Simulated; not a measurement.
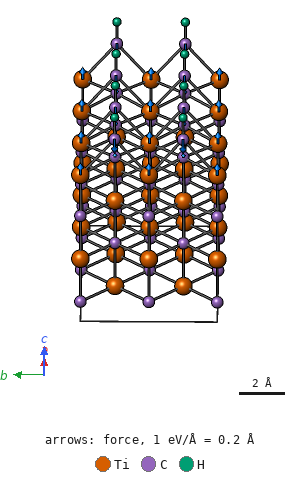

Starting geometry of a slab of composition Ti₄HC₅ (cut from the Fm-3m phase) with the computed forces as blue arrows. Style: ball-and-stick. Shown: the 3 × 2 repeat of the cell, outlined in the plane, without the vacuum, from a free direction.

Case: CH put at a hollow Ti-Ti site. The slab is the (1 0 0) face of TiC with CH on it. 4 atoms are held fixed.

Level of theory: DFT r2SCAN, scalar-relativistic, plane waves, PAW. Set-up: plane-wave cutoff 500 eV; k-point mesh 9 × 9 × 1; occupations gaussian; smearing width 0.1 eV; no spin polarisation; dipole correction; atoms relaxed in a fixed cell; force threshold 0.03 eV/Å; at most 70 steps.

Is this structure relaxed? If not, where do the atoms go?

It isn't relaxed: the largest force vector, on a C atom, is 3.78 eV/Å. The final displacements follow the starting forces only in part (cosine between the two patterns 0.56). Over 7 geometry steps the energy falls by 2.206 eV per cell of the calculation. The largest force component left free by the constraints goes from 3.8 to 0.012 eV/Å. The largest moves, 0.46 Å, are those of C and H atoms. By element the largest moves are C 0.46 Å, H 0.46 Å, Ti 0.05 Å. The cell doesn't change. Near-neighbour distances that change, for instance: C–C 2.287 → 1.723 Å, C–Ti 2.205 → 2.718 Å, C–Ti 2.364 → 2.042 Å, C–Ti 2.166 → 2.235 Å. Bond angles that change, for instance: Ti–C–Ti 174.6° → 151.0°, Ti–C–Ti 80.7° → 97.1°, Ti–C–Ti 87.3° → 75.5°. Cost: 7.7 min on 2 threads of Arm Neoverse N1, with other jobs on the host, peak memory 1.1 GiB.

Limits of the set-up: the periodic images lie only 3.1 Å apart, so the values are limited by the cell's size.
